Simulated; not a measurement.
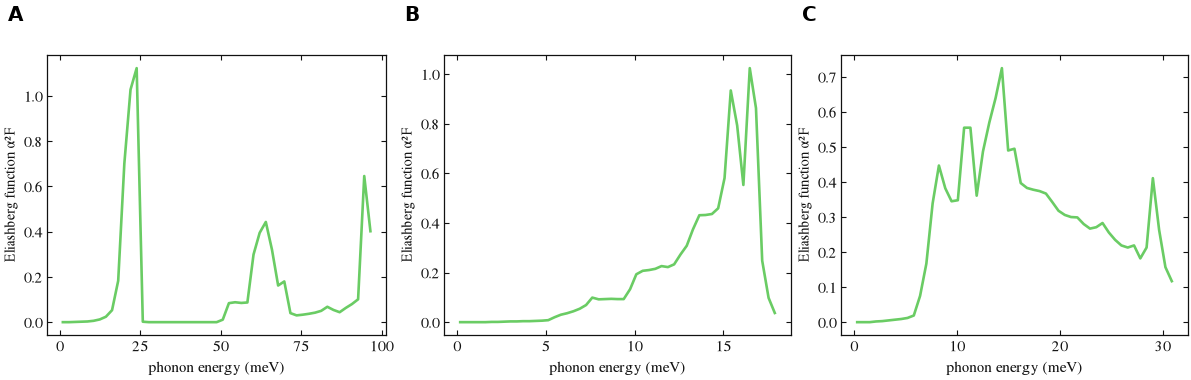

Each panel shows the Eliashberg function α²F against phonon energy for one of these solids: InP, Fm-3m (No. 225), 21.3 Å³/atom; NbB₂, P6/mmm (No. 191), 9.3 Å³/atom; SnAs, Fm-3m (No. 225), 24.4 Å³/atom.

Calculation: plane-wave density functional theory, PAW datasets, Methfessel-Paxton smearing 0.2 eV: Eliashberg function alpha2F from a displaced supercell, averaged over each step of the axis. Level: PBE, no spin polarisation.

### Match the panels to the solids.

A is NbB₂ (Eliashberg function α²F from 0.000 to 1.123); B is SnAs (Eliashberg function α²F from 0.000 to 1.024); C is InP (Eliashberg function α²F from 0.000 to 0.725).

For InP, limits of the calculation: no spin-orbit coupling, which matters for these elements; not converged in the fine mesh; small supercell, couplings not converged in it.

For NbB₂, limits of the calculation: not converged in the fine mesh; small supercell, couplings not converged in it.

For SnAs, limits of the calculation: no spin-orbit coupling, which matters for these elements; not converged in the fine mesh; small supercell, couplings not converged in it.

Run times: 3 timed runs behind this (PBE phonon) took 19 s to 5 min of wall time each, on 8 threads of various AMD EPYC and Intel Xeon processors. Launch command: `dft run input.yaml --threads 8 --pin off --max-ram 15360MiB --backend cpu --events-out ev --progress --plain --runs-dir out`. The hosts were shared with other jobs. The program was a development build.
